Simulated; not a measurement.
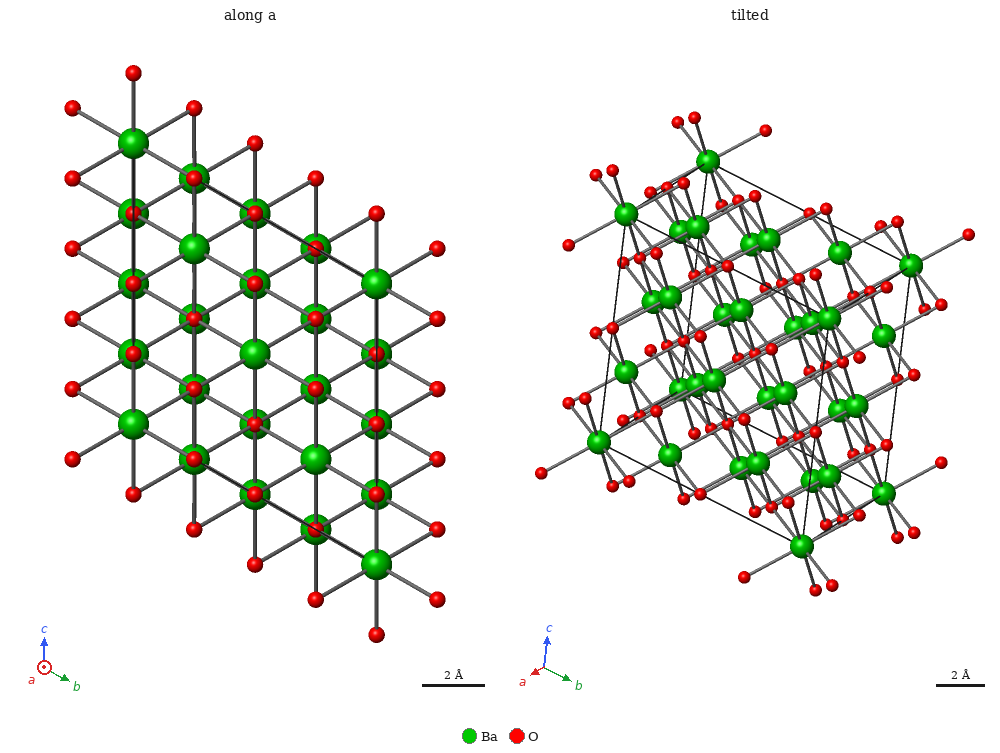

A ball-and-stick picture of a crystal structure, seen along the a axis and slightly off an axis. The frame is the unit cell; atoms at its boundary are shown with their periodic copies. Some atoms of the next cells are drawn as well.

BaO, a = 9.65 Å, b = 9.65 Å, c = 9.65 Å, α = 109.47°, β = 109.47°, γ = 109.47°.

Setup: DFT PBE, scalar-relativistic, plane waves, PAW; a cutoff energy of 420 eV, a 2×2×2 mesh of k-points, Gaussian smearing of 0.02 eV, no spin polarisation.

**What is the electronic character?**

A semiconductor at this level, with a gap of 2.41 eV on the k-mesh (the true edges may lie between mesh points, so the gap can be somewhat smaller).

The starting point was a structure listed in the Materials Project. The atoms were relaxed in a fixed cell with DFT PBE, scalar-relativistic, plane waves, PAW.

Timing: the PBE relaxation behind this (32 atoms in its input) needed 2.7 min of wall time on 8 threads of AMD EPYC (Zen 3), with a peak memory of 2.4 GiB. The host was shared, and the program was a development build.
